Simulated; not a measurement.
# Geometry relaxation of TiO2 (part 3 of 3)

The same run, continued: TiO2 (slab, 24 atoms in the cell); DFT PBE, scalar-relativistic, plane waves, PAW, no spin polarisation; cutoff 420 eV, 8×5×1 k-mesh, Gaussian smearing of 0.05 eV. The structure derives from a Materials Project entry. It belongs to a series of runs on one base structure; here: (1 0 1) slab, atoms relaxed.

Geometry of the input (Å; fractional positions):
```
3.7992  0.0000  0.0000
-1.8996  5.2077  0.0000
0.0000  0.0000  27.9575
O  0.3121  0.6241  0.2683
Ti 0.1331  0.2661  0.2944
O  0.5953  0.1907  0.2999
O  0.9540  0.9081  0.3205
Ti 0.4163  0.8326  0.3260
O  0.2373  0.4746  0.3521
O  0.4451  0.8902  0.3948
Ti 0.2661  0.5322  0.4209
O  0.7284  0.4568  0.4264
O  0.0871  0.1742  0.4470
Ti 0.5494  0.0988  0.4526
O  0.3704  0.7407  0.4787
O  0.5782  0.1564  0.5213
Ti 0.3992  0.7983  0.5474
O  0.8614  0.7229  0.5530
O  0.2202  0.4403  0.5736
Ti 0.6824  0.3649  0.5791
O  0.5034  0.0068  0.6052
O  0.7112  0.4225  0.6479
Ti 0.5322  0.0644  0.6740
O  0.9945  0.9890  0.6795
O  0.3532  0.7064  0.7001
Ti 0.8155  0.6310  0.7056
O  0.6365  0.2730  0.7317
```

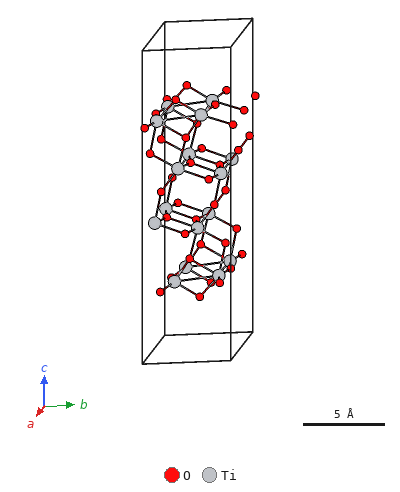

Fig. 1: The geometry at step 6 of the log (ball-and-stick view of the 2 × 1 repeat of the cell, with the vacuum cut short, seen slightly off an axis).

The program's output, continued
```
  k-point 0: bands = ["-56.4669", "-56.4605", "-56.4122", "-56.4106", "-56.3611", "-56.3611", "-56.1945", "-56.1945", "-32.9402", "-32.9382", "-32.8722", "-32.8720", "-32.7782", "-32.7287", "-32.6972", "-32.6896", "-32.6863", "-32.6533", "-32.6197", "-32.6189", "-32.6187", "-32.6156", "-32.6022", "-32.6022", "-32.5615", "-32.5611", "-32.5319", "-32.5310", "-32.3730", "-32.3730", "-32.3540", "-32.3540", "-17.5713", "-17.3759", "-17.1558", "-17.0789", "-16.6252", "-16.5722", "-16.4761", "-16.4718", "-16.4055", "-16.3259", "-16.3096", "-16.1775", "-16.1258", "-16.1090", "-15.8648", "-15.8639", "-4.4743", "-4.3679", "-4.1377", "-4.0568", "-3.9652", "-3.8430", "-3.8352", "-3.7983", "-3.7349", "-3.6178", "-3.6170", "-3.5995", "-3.5382", "-3.4313", "-3.4155", "-3.0831", "-2.7598", "-2.7235", "-2.7098", "-2.3049", "-2.2774", "-2.2616", "-2.1198", "-2.0904", "-2.0652", "-2.0014", "-1.9059", "-1.9034", "-1.7693", "-1.7098", "-1.5234", "-1.4410", "-1.4329", "-1.3975", "-1.3372", "-1.2966", "-1.0111", "-0.8956", "-0.8675", "-0.8618", "-0.8579", "-0.8511", "-0.8076", "-0.7775", "-0.6722", "-0.6701", "-0.5686", "-0.5570", "2.2625", "2.5620", "2.6688", "2.7492", "2.9719", "3.1094", "3.1636", "3.3316", "3.5057", "3.5104", "3.6342", "3.6614", "3.7721", "3.7812", "3.7919", "3.8578", "3.8801", "3.8839", "4.0223", "4.0350", "4.1492", "4.2444", "4.7317", "4.7324"]
  k-point 1: bands = ["-56.4630", "-56.4564", "-56.4163", "-56.4147", "-56.3595", "-56.3595", "-56.1961", "-56.1961", "-32.9182", "-32.9044", "-32.8403", "-32.8399", "-32.7720", "-32.7259", "-32.7035", "-32.6963", "-32.6917", "-32.6605", "-32.6158", "-32.6132", "-32.6127", "-32.6102", "-32.6045", "-32.6042", "-32.5760", "-32.5723", "-32.5557", "-32.5512", "-32.3856", "-32.3856", "-32.3704", "-32.3704", "-17.4822", "-17.3030", "-17.0981", "-17.0368", "-16.6890", "-16.6075", "-16.5106", "-16.4567", "-16.4113", "-16.3287", "-16.3118", "-16.2198", "-16.1618", "-16.1308", "-15.8928", "-15.8892", "-4.4985", "-4.4346", "-4.1140", "-4.0691", "-3.8601", "-3.7992", "-3.7854", "-3.7476", "-3.6892", "-3.6443", "-3.6417", "-3.5792", "-3.5491", "-3.4614", "-3.3625", "-3.0426", "-2.7922", "-2.7689", "-2.7166", "-2.3719", "-2.3451", "-2.2736", "-2.2256", "-2.1425", "-2.1240", "-2.0051", "-1.9806", "-1.7510", "-1.7294", "-1.5333", "-1.4828", "-1.3628", "-1.3422", "-1.2679", "-1.2659", "-1.2168", "-1.1083", "-1.0149", "-1.0023", "-0.9133", "-0.9041", "-0.8832", "-0.8357", "-0.8253", "-0.7281", "-0.6714", "-0.6120", "-0.5084", "2.3097", "2.5684", "2.6925", "2.8357", "2.9285", "3.1055", "3.1696", "3.3247", "3.4086", "3.5576", "3.6365", "3.6415", "3.6975", "3.7492", "3.7523", "3.8417", "3.8817", "3.9261", "3.9683", "4.0529", "4.1698", "4.3000", "4.7790", "4.7805"]
  k-point 2: bands = ["-56.4543", "-56.4469", "-56.4250", "-56.4241", "-56.3570", "-56.3570", "-56.1988", "-56.1988", "-32.8578", "-32.8332", "-32.7857", "-32.7721", "-32.7679", "-32.7339", "-32.7050", "-32.6995", "-32.6969", "-32.6776", "-32.6430", "-32.6143", "-32.6096", "-32.6095", "-32.6026", "-32.6011", "-32.6004", "-32.5968", "-32.5798", "-32.5795", "-32.4473", "-32.4473", "-32.3662", "-32.3662", "-17.2536", "-17.1450", "-17.0068", "-16.9625", "-16.8803", "-16.7247", "-16.5111", "-16.4561", "-16.4051", "-16.3567", "-16.3156", "-16.2758", "-16.2210", "-16.1793", "-15.9413", "-15.9299", "-4.5181", "-4.4941", "-4.1090", "-4.0403", "-3.7994", "-3.7722", "-3.7134", "-3.6981", "-3.6814", "-3.6783", "-3.6131", "-3.5613", "-3.4864", "-3.4173", "-3.3032", "-3.0894", "-2.9905", "-2.7605", "-2.5703", "-2.3681", "-2.3607", "-2.3163", "-2.2296", "-2.1770", "-2.1668", "-1.9758", "-1.8454", "-1.7912", "-1.6730", "-1.5373", "-1.5371", "-1.4357", "-1.3869", "-1.3194", "-1.2805", "-1.2334", "-1.1128", "-1.0264", "-1.0142", "-0.9980", "-0.9281", "-0.9223", "-0.8453", "-0.8451", "-0.7008", "-0.6450", "-0.5651", "-0.4536", "2.4211", "2.5576", "2.7374", "2.8440", "2.9785", "3.1101", "3.1589", "3.3025", "3.3296", "3.5759", "3.5996", "3.6391", "3.6448", "3.6872", "3.7176", "3.7397", "3.8311", "3.9490", "3.9851", "4.0122", "4.2546", "4.3845", "4.7817", "4.8416"]
  k-point 20: bands = ["-56.4546", "-56.4472", "-56.4207", "-56.4201", "-56.3561", "-56.3561", "-56.1958", "-56.1958", "-32.9093", "-32.9056", "-32.8319", "-32.8302", "-32.8211", "-32.8029", "-32.7400", "-32.7312", "-32.7211", "-32.7014", "-32.6880", "-32.6816", "-32.6552", "-32.6171", "-32.6014", "-32.5990", "-32.5842", "-32.5837", "-32.5585", "-32.5570", "-32.4371", "-32.4371", "-32.3730", "-32.3730", "-17.0491", "-16.8827", "-16.6401", "-16.3627", "-16.3507", "-16.2739", "-16.1898", "-16.1786", "-16.1475", "-16.1433", "-16.1297", "-16.1124", "-16.0442", "-16.0293", "-15.7863", "-15.7834", "-4.4925", "-4.4638", "-4.4067", "-4.3199", "-4.2477", "-4.2248", "-4.1849", "-4.1306", "-4.0961", "-4.0527", "-3.9408", "-3.9044", "-3.7703", "-3.7404", "-3.6332", "-3.5226", "-3.3993", "-3.3162", "-3.2562", "-3.1974", "-3.1575", "-2.9400", "-2.9199", "-2.8302", "-2.6154", "-2.5457", "-2.4197", "-2.3451", "-2.2523", "-2.2015", "-2.0871", "-2.0771", "-2.0086", "-1.8714", "-1.7187", "-1.6037", "-1.5227", "-1.3413", "-1.2806", "-1.2401", "-0.9334", "-0.7585", "-0.7336", "-0.6330", "-0.5877", "-0.3593", "-0.3298", "-0.1395", "2.9831", "3.0580", "3.1218", "3.2140", "3.3273", "3.3737", "3.4274", "3.4669", "3.4837", "3.5284", "3.5650", "3.6295", "3.6761", "3.7642", "3.9255", "3.9872", "4.1014", "4.1379", "4.2830", "4.2885", "4.4541", "4.5143", "4.6260", "4.7265"]
--- Relaxed structure (9 steps of the walk, 8 accepted, 0 SCFs on fresh bases) ---
  F+E_penalty+E_count = -29108.88971680 eV   max|allowed force component| = 9.637e-3 eV/Å
  atoms:
    - { symbol: O, position: [0.27999168308616873, 0.5599427912652766, 0.26875923180335004] }
    - { symbol: Ti, position: [0.1259509460553132, 0.25186070780601244, 0.3007486590811523] }
    - { symbol: O, position: [0.5749610091458263, 0.14989309273758392, 0.2925622241153429] }
    - { symbol: O, position: [0.9340828295058887, 0.8681406423504384, 0.31857873619356375] }
    - { symbol: Ti, position: [0.39559840846340427, 0.7911790425464517, 0.3187928610922806] }
    - { symbol: O, position: [0.21807435152482293, 0.4361189097345043, 0.35434428177190513] }
    - { symbol: O, position: [0.4342253988750383, 0.8684697057663024, 0.39359452045159254] }
    - { symbol: Ti, position: [0.26509568857455323, 0.5302128466330194, 0.42529314752781894] }
    - { symbol: O, position: [0.7240689751077836, 0.4481614583515102, 0.42748767940460203] }
    - { symbol: O, position: [0.07984984866753185, 0.15972999359222534, 0.44630195567184433] }
    - { symbol: Ti, position: [0.5408058630155224, 0.08164203703893635, 0.44848102283467556] }
    - { symbol: O, position: [0.3684805028021652, 0.7370031318432114, 0.47964355618587623] }
    - { symbol: O, position: [0.5800200609294636, 0.16008277013633992, 0.5203564458072838] }
    - { symbol: Ti, position: [0.40770590938714324, 0.8154438579816525, 0.5515189690919441] }
    - { symbol: O, position: [0.8686631509475262, 0.7373559193787228, 0.5536980499463203] }
    - { symbol: O, position: [0.22444990147278165, 0.448924431989502, 0.5725123186707659] }
    - { symbol: Ti, position: [0.6834263579449569, 0.3668730437406174, 0.5747068488914782] }
    - { symbol: O, position: [0.514299569059427, 0.02861619632628857, 0.606405482537659] }
    - { symbol: O, position: [0.7304937159999287, 0.4609670281641102, 0.6456557201511386] }
    - { symbol: Ti, position: [0.5529600745530387, 0.10590683349451699, 0.6812071340653032] }
    - { symbol: O, position: [1.0144836311882977, 1.0289452719783496, 0.6814212672519774] }
    - { symbol: O, position: [0.37360907529330695, 0.7471928122145695, 0.7074377811293536] }
    - { symbol: Ti, position: [0.8226297919291403, 0.6452251713503786, 0.6992513420602638] }
    - { symbol: O, position: [0.6685886373209712, 0.33714306527948085, 0.7312407642625083] }
```

Trajectory as extended XYZ (Å, eV, eV/Å), 4 of the 9 frames kept, from step=1 to step=9
```
24
Lattice="3.7992 0.0000 0.0000 -1.8996 5.2077 0.0000 0.0000 0.0000 27.9575" Properties=species:S:1:pos:R:3:forces:R:3 step=1 energy=-29107.08192
O     0.0000    3.2503    7.5000    0.0000  -1.8535   1.0999
Ti    0.0000    1.3858    8.2304    0.0000   3.7188   1.7362
O     1.8996    0.9929    8.3844    0.0000   0.3254  -1.1201
O     1.8996    4.7291    8.9608    0.0000   0.4020  -0.1612
Ti    0.0000    4.3361    9.1148    0.0000  -1.4747  -1.6923
O     0.0000    2.4717    9.8452    0.0000  -1.0514  -0.3329
O     0.0000    4.6361   11.0374    0.0000  -0.0929   0.3175
Ti    0.0000    2.7717   11.7678    0.0000   0.1014   0.2105
O     1.8996    2.3787   11.9218    0.0000   0.0183  -0.0218
O     0.0000    0.9072   12.4983    0.0000   0.0319  -0.0053
Ti    1.8996    0.5143   12.6522    0.0000  -0.0759  -0.0723
O     0.0000    3.8575   13.3826    0.0000  -0.0378   0.0202
O     1.8996    0.8142   14.5749    0.0000   0.0378  -0.0202
Ti    0.0000    4.1575   15.3053    0.0000   0.0759   0.0723
O     1.8996    3.7645   15.4592    0.0000  -0.0319   0.0053
O     0.0000    2.2930   16.0357    0.0000  -0.0183   0.0218
Ti    1.8996    1.9001   16.1896    0.0000  -0.1014  -0.2105
O     1.8996    0.0357   16.9200    0.0000   0.0929  -0.3175
O     1.8996    2.2001   18.1123    0.0000   1.0515   0.3329
Ti    1.8996    0.3356   18.8427    0.0000   1.4747   1.6923
O     1.8996    5.1504   18.9966    0.0000  -0.4020   0.1612
O     0.0000    3.6789   19.5731    0.0000  -0.3254   1.1201
Ti    1.8996    3.2859   19.7271    0.0000  -3.7188  -1.7362
O     1.8996    1.4215   20.4575    0.0000   1.8535  -1.0999
24
Lattice="3.7992 0.0000 0.0000 -1.8996 5.2077 0.0000 0.0000 0.0000 27.9575" Properties=species:S:1:pos:R:3:forces:R:3 step=4 energy=-29108.67269 accepted=F
O     0.0000    2.9825    7.4576    0.0000  -0.0424  -0.2032
Ti    0.0000    1.3985    8.3514    0.0000  -0.1605   1.0007
O     1.8996    0.8163    8.1324    0.0000   0.4239  -0.2906
O     1.8996    4.5440    8.8899    0.0000   0.3579  -0.2562
Ti    0.0000    4.2220    8.8232    0.0000  -0.4636   1.2622
O     0.0000    2.2881    9.8962    0.0000  -0.2323  -1.3715
O     0.0000    4.5487   11.0088    0.0000  -0.0447  -0.8051
Ti    0.0000    2.7948   11.8460    0.0000  -0.0917   0.8836
O     1.8996    2.3619   11.9510    0.0000  -0.0239  -0.1560
O     0.0000    0.8485   12.4650    0.0000   0.0868  -0.0784
Ti    1.8996    0.4400   12.5407    0.0000   0.1981   0.3960
O     0.0000    3.8500   13.4026    0.0000  -0.0886  -0.1992
O     1.8996    0.8218   14.5549    0.0000   0.0885   0.1992
Ti    0.0000    4.2318   15.4167    0.0000  -0.1981  -0.3960
O     1.8996    3.8232   15.4925    0.0000  -0.0868   0.0783
O     0.0000    2.3098   16.0064    0.0000   0.0239   0.1560
Ti    1.8996    1.8769   16.1115    0.0000   0.0917  -0.8836
O     1.8996    0.1231   16.9487    0.0000   0.0447   0.8051
O     1.8996    2.3836   18.0613    0.0000   0.2323   1.3714
Ti    1.8996    0.4498   19.1342    0.0000   0.4636  -1.2621
O     1.8996    5.3355   19.0676    0.0000  -0.3579   0.2561
O     0.0000    3.8554   19.8251    0.0000  -0.4239   0.2906
Ti    1.8996    3.2732   19.6061    0.0000   0.1605  -1.0006
O     1.8996    1.6892   20.4999    0.0000   0.0424   0.2032
24
Lattice="3.7992 0.0000 0.0000 -1.8996 5.2077 0.0000 0.0000 0.0000 27.9575" Properties=species:S:1:pos:R:3:forces:R:3 step=6 energy=-29108.88068
O     0.0000    2.9195    7.4982    0.0000   0.0435   0.1017
Ti    0.0000    1.3229    8.3946    0.0000  -0.1948  -0.0031
O     1.8996    0.7800    8.1701    0.0000  -0.0009   0.0145
O     1.8996    4.5214    8.9198    0.0000   0.0138  -0.0579
Ti    0.0000    4.1181    8.9134    0.0000   0.1242  -0.0986
O     0.0000    2.2755    9.8962    0.0000   0.0641   0.0181
O     0.0000    4.5348   11.0031    0.0000  -0.0836   0.0089
Ti    0.0000    2.7786   11.8841    0.0000  -0.1926  -0.0216
O     1.8996    2.3390   11.9401    0.0000  -0.0060   0.0232
O     0.0000    0.8369   12.4727    0.0000   0.0201   0.0212
Ti    1.8996    0.4309   12.5393    0.0000   0.1352  -0.0171
O     0.0000    3.8339   13.4102    0.0000   0.0902   0.0107
O     1.8996    0.8378   14.5473    0.0000  -0.0901  -0.0107
Ti    0.0000    4.2408   15.4182    0.0000  -0.1352   0.0171
O     1.8996    3.8348   15.4848    0.0000  -0.0201  -0.0212
O     0.0000    2.3327   16.0174    0.0000   0.0060  -0.0232
Ti    1.8996    1.8932   16.0734    0.0000   0.1926   0.0216
O     1.8996    0.1370   16.9543    0.0000   0.0836  -0.0089
O     1.8996    2.3962   18.0613    0.0000  -0.0641  -0.0181
Ti    1.8996    0.5536   19.0441    0.0000  -0.1242   0.0986
O     1.8996    5.3580   19.0377    0.0000  -0.0138   0.0579
O     0.0000    3.8918   19.7873    0.0000   0.0009  -0.0145
Ti    1.8996    3.3489   19.5629    0.0000   0.1948   0.0031
O     1.8996    1.7522   20.4593    0.0000  -0.0435  -0.1017
24
Lattice="3.7992 0.0000 0.0000 -1.8996 5.2077 0.0000 0.0000 0.0000 27.9575" Properties=species:S:1:pos:R:3:forces:R:3 step=9 energy=-29108.88972
O     0.0001    2.9160    7.5138   -0.0001  -0.0021  -0.0045
Ti    0.0001    1.3116    8.4082   -0.0001   0.0013   0.0096
O     1.8997    0.7806    8.1793    0.0000  -0.0010   0.0040
O     1.8996    4.5210    8.9067    0.0000   0.0021   0.0002
Ti    0.0000    4.1202    8.9126    0.0001   0.0010   0.0029
O     0.0001    2.2712    9.9066   -0.0001   0.0017  -0.0059
O     0.0000    4.5227   11.0039    0.0001   0.0025  -0.0010
Ti    0.0000    2.7612   11.8901   -0.0001  -0.0092   0.0024
O     1.8996    2.3339   11.9515    0.0000   0.0000   0.0002
O    -0.0001    0.8318   12.4775    0.0001   0.0019  -0.0020
Ti    1.8995    0.4252   12.5384    0.0000  -0.0003  -0.0040
O    -0.0001    3.8381   13.4096    0.0001   0.0025  -0.0029
O     1.8995    0.8337   14.5479    0.0001  -0.0025   0.0029
Ti   -0.0001    4.2466   15.4191    0.0000   0.0003   0.0040
O     1.8995    3.8399   15.4800    0.0001  -0.0019   0.0020
O     0.0000    2.3379   16.0060    0.0000   0.0000  -0.0002
Ti    1.8996    1.9106   16.0674   -0.0001   0.0092  -0.0024
O     1.8996    0.1490   16.9536    0.0000  -0.0025   0.0010
O     1.8996    2.4006   18.0509   -0.0001  -0.0017   0.0059
Ti    1.8996    0.5515   19.0448    0.0001  -0.0010  -0.0029
O     1.8996    5.3584   19.0508    0.0000  -0.0021  -0.0002
O     0.0000    3.8912   19.7782    0.0000   0.0010  -0.0040
Ti    1.8997    3.3601   19.5493   -0.0001  -0.0013  -0.0096
O     1.8997    1.7557   20.4436   -0.0001   0.0021   0.0045
```

Results in brief

- outcome: converged
- electrons treated: 192
- free energy: −29108.8897 eV
- vacuum level above the Fermi level, top face: 6.21 eV
- vacuum level above the Fermi level, bottom face: 6.21 eV
- Fermi energy: 1.069 eV
- gap on the k-point mesh: 2.39 eV
- final volume: 553.14 Å³
- vacuum level above the Fermi level (upper face): 6.21 eV
- largest force (length of the vector) at the end: 0.010 eV/Å
- hardware: 4 threads of Intel Xeon (Sapphire Rapids), 192 GiB of memory available, shared host
- wall time: 9.8 min (CPU time 37 min)
- peak memory: 2.2 GiB

Remarks

The program warns: the k-point mesh lowers the symmetry that the run can use; the exchange-correlation potential is rough where the density is thin.
